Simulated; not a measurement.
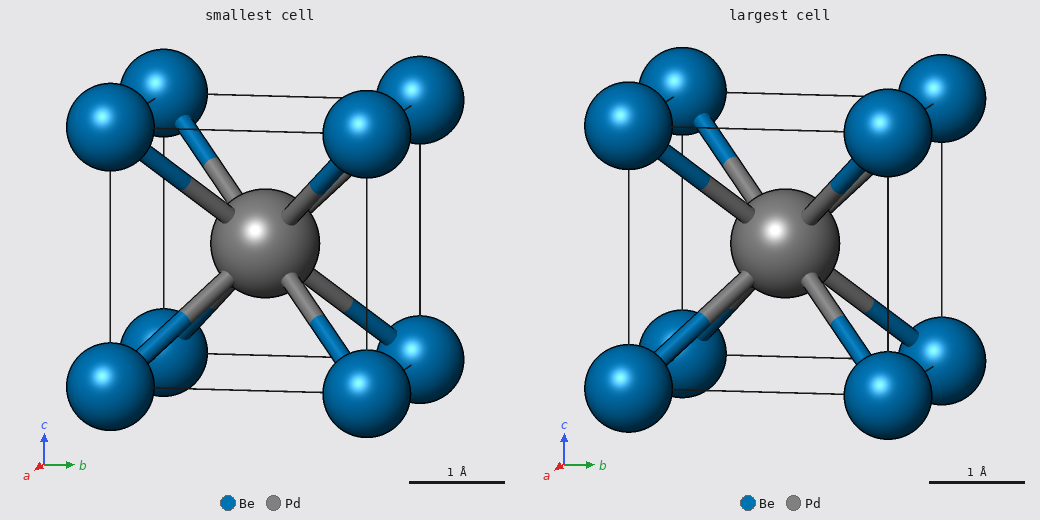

BePd, caesium chloride (CsCl, B2) type, space group Pm-3m (No. 221), relaxed (cell and atoms, zero pressure) with four choices of dispersion term on top of PBEsol; the smallest and the largest of the relaxed conventional cells are drawn to one scale (sticks follow a distance rule). The start was a structure as deposited in the Crystallography Open Database.

Alike in all runs: unnamed code; functional PBEsol; potentials built-in PAW; cutoff 420 eV; k mesh 9 × 9 × 9 on the run's cell of 2 atoms; occupations fermi-dirac, width 0.05 eV; no spin polarisation; no spin-orbit coupling. All runs are metallic.

```tsv
level	volume (Å³/atom)	a (Å)
none	10.95	2.798
D3(BJ)	?	?
D4	10.80	2.785
D3(BJ)-ATM	10.68	2.775
```

> Fill in the row of D3(BJ).

Volume 10.57 Å³/atom; a 2.765 Å. That is the smallest volume of all.

> Order the levels by the relaxed volume, smallest first.

D3(BJ) (10.57 Å³/atom), D3(BJ)-ATM (10.68 Å³/atom), D4 (10.80 Å³/atom), none (10.95 Å³/atom). Rows within a few tenths of a per cent can't be told apart.

Caveat: the plane-wave basis is chosen anew once the cell has moved, so the energies of steps on either side of that aren't comparable; pairwise dispersion terms can overbind metals strongly.

Timing: 4 timed runs behind this (inputs of 2 atoms) needed 2.4 to 4 s of wall time each, on 2 threads of Intel Xeon Platinum 8259CL (Skylake/Cascade Lake). For example: PBEsol cell relaxation, 2.4 s; PBEsol+D3(BJ) cell relaxation, 2.9 s; PBEsol+D4 cell relaxation, 3.9 s. This isn't a like-for-like benchmark. The hosts were shared, so the times are rough. The program was a development build.
